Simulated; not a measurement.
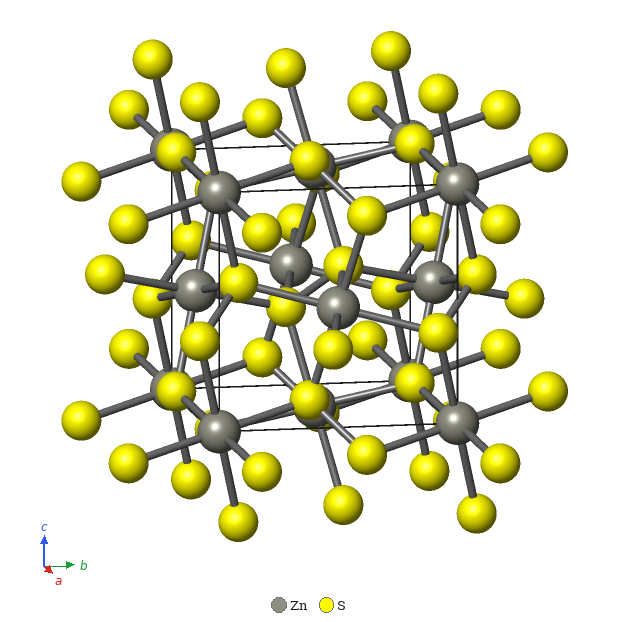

Drawn in the ball-and-stick manner and seen slightly off an axis. The lines enclose the conventional unit cell; boundary atoms appear with their images. The first bonded neighbours in the surrounding cells are also shown.

ZnS2, pyrite, space group Pa-3 (No. 205), a = 5.999 Å, b = 5.999 Å, c = 5.999 Å, α = 90.00°, β = 90.00°, γ = 90.00°. Provenance: a structure listed in the Materials Project. Earlier steps of the study may have refined or changed the cell and positions. A calculation with the program used it as input.

This one geometry was computed with an electronic-structure code (DFT, plane waves, PAW) at three levels of theory: PBE, LDA and r2SCAN.

**Which level gives the highest pressure at this volume, and what does that say about its equilibrium volume?**

Highest: PBE (0.0 GPa), which points to the largest equilibrium volume. Lowest, with the smallest volume: LDA (-6.4 GPa). Levels within 0.5 GPa of each other can't be told apart.

**How does the band gap change with the level of theory?**

LDA: a gap of 1.22 eV, indirect; PBE: a gap of 1.39 eV, indirect; r2SCAN: a gap of 1.80 eV, indirect.

**Collect the results in a table.**

| level | cutoff (eV) | k-mesh of the run's cell | gap (eV) | pressure (GPa) |
| --- | --- | --- | --- | --- |
| PBE | 420 | 6×6×6 | 1.39 | 0.0 |
| LDA | 420 | 6×6×6 | 1.22 | -6.4 |
| r2SCAN | 500 | 6×6×6 | 1.80 | -2.1 |

Gaps are taken on the k-mesh, the band path or extra points of each run.

Wall time of the runs with 12 atoms in the input: PBE single point, 92 s; LDA single point, 1.8 min; r2SCAN single point, 2.9 min. They ran on one thread of Intel Xeon Platinum 8259CL (Skylake/Cascade Lake). Launch command: `dft run input.yaml --threads 1 --pin off --max-ram 2560MiB --backend cpu --events-out ev --progress --plain --runs-dir out`. The times give a sense of scale, and aren't a controlled comparison. The hosts were shared with other jobs. The program was a development build.
